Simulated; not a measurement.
System: AlGaAs₂, space group R3m (No. 160).

The given structure:
```yaml
crystal:
  lattice:
    - [2.02869, 1.17127, 6.62358]
    - [-2.02869, 1.17127, 6.62358]
    - [0.00000, -2.34253, 6.62358]
  atoms:
    - { symbol: Al, position: [0.99973, 0.99973, 0.99973] }
    - { symbol: Ga, position: [0.50016, 0.50016, 0.50016] }
    - { symbol: As, position: [0.12465, 0.12465, 0.12465] }
    - { symbol: As, position: [0.62546, 0.62546, 0.62546] }
```

Method: harmonic phonon frequencies at the zone centre with atoms at rest in the given cell, without the long-range term of polar modes, the three translations left out, imaginary frequencies are negative; plane waves with PAW datasets, Γ-centred k mesh. Level: PBE, no spin polarisation.

- wave cutoff: 420 eV
- k mesh: 12×12×12
- occupations: fixed
- pressure: 0 GPa
- phonon method: linear response

What does the calculation give for the zone-centre optical phonon frequencies (the three acoustic modes are left out)?

No frequency is imaginary, so the structure is stable to these displacements (zone-boundary modes weren't tested here). The highest mode lies at 347.9 cm⁻¹ (without the field of polar modes). The optical modes lie at 66.3 (×2), 203.2, 233.4, 244.7 (×2), 343.7 (×2), 347.9 cm⁻¹.

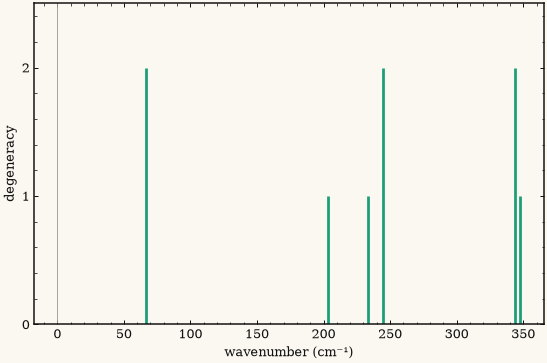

Keep in mind: a crossing between the sampled k points may be missed; response not fully shown to be converged on the k mesh.

Time and hardware: a run of the PBE phonon calculation behind this took 26 min (wall time) on 2 threads of Intel Xeon 6975P-C (Granite Rapids), with a peak memory of 5.1 GiB. Command: `dft run input.yaml --threads 2 --pin off --max-ram 7168MiB --backend cpu --events-out ev --progress --plain --runs-dir out`. The host was shared, and the program was a development build.
